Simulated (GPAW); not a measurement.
The GPAW input:

```python
from ase import Atoms
from ase.dft.bandgap import bandgap
from ase.io import write
from ase.units import GPa
from gpaw import GPAW, PW, setup_paths

setup_paths.insert(0, '.')

atoms = Atoms(['Cd', 'F', 'F'],
              cell=[[0.0, 2.694, 2.694],
                    [2.694, 0.0, 2.694],
                    [2.694, 2.694, 0.0]],
              scaled_positions=[[0.0, 0.0, 0.0],
                                [0.75, 0.75, 0.75],
                                [0.25, 0.25, 0.25]],
              pbc=True)

calc = GPAW(mode=PW(800),
            xc='PBEsol',
            kpts={'size': (9, 9, 9), 'gamma': True},
            occupations={'name': 'fermi-dirac', 'width': 0.05},
            nbands=24,
            convergence={'density': 1e-05, 'energy': 1e-05},
            maxiter=150,
            txt='gpaw.txt')
atoms.calc = calc
energy = atoms.get_potential_energy()
forces = atoms.get_forces()
stress = atoms.get_stress()
calc.write('gs.gpw')
write('result.traj', atoms)
print(f'Energy: {energy:.6f} eV')
print('Forces (eV/A):')
print(forces.round(4))
print('Stress (GPa):', (stress / GPa).round(3))
print('Fermi level:', round(calc.get_fermi_level(), 4), 'eV')
print(f'Gap: {bandgap(calc)[0]:.4f} eV, direct: {bandgap(calc, direct=True)[0]:.4f} eV')

path = atoms.cell.bandpath('GXWKGLUWLK,UX', npoints=80, eps=1e-4)
bs_calc = calc.fixed_density(kpts=path, symmetry='off', nbands=35,
                             convergence={'bands': 'CBM+6.0', 'eigenstates': 1e-6}, txt='bands.txt')
bs = bs_calc.band_structure()
bs.write('bs.json')
print(f'Gap on the path: {bandgap(bs_calc)[0]:.4f} eV')
```

System: fluorite-type CdF$_{2}$, space group Fm-3m, 3 atoms in the primitive cell.

Method: PBEsol, PAW data sets generated in the run's folder for this functional, no spin polarisation, no spin-orbit coupling, 9×9×9 k mesh, 800 eV cutoff, Fermi-Dirac smearing of 0.05 eV (GPAW).

Predict the main features of the density of states.

There is a gap; over the k points computed it is 2.90 eV (indirect; the smallest direct gap on the k mesh is 3.36 eV). Within the window shown, the tallest peak of the filled states lies 4.4 eV under the valence-band top, at about 8.3 states per eV and cell.

LDA, GGA and most meta-GGA functionals understate gaps.

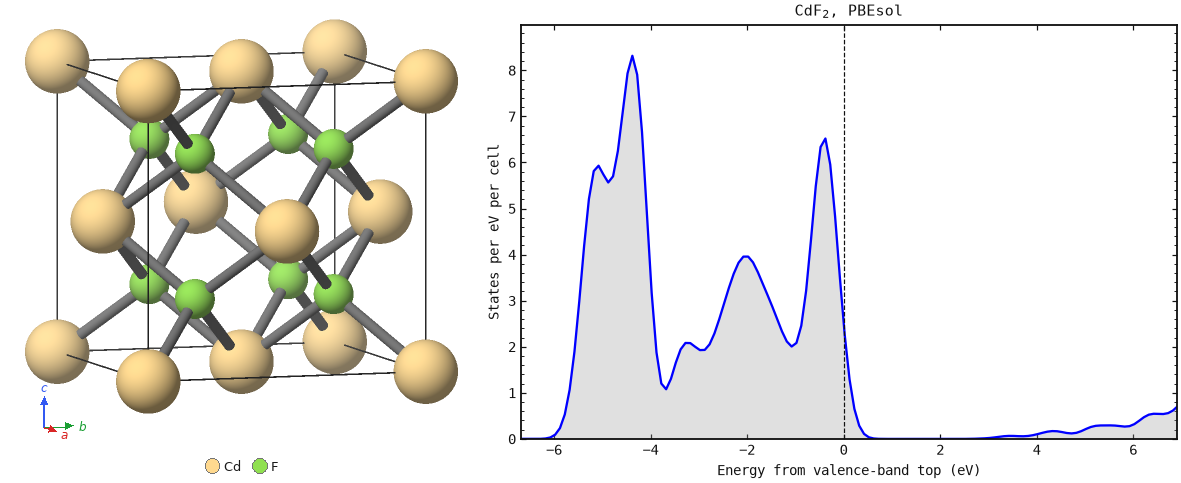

Density of states, beside the structure. Energies are counted from the top of the valence band. The DOS curve is built from the levels of the k mesh with Gaussians 0.55 eV wide, which also blur the band edges; ripples of that width can come from the mesh.

Timing: the PBEsol band structure behind this (3 atoms in its input) took 63 s of wall time on one thread of Arm Neoverse V2. The host was shared with other jobs.
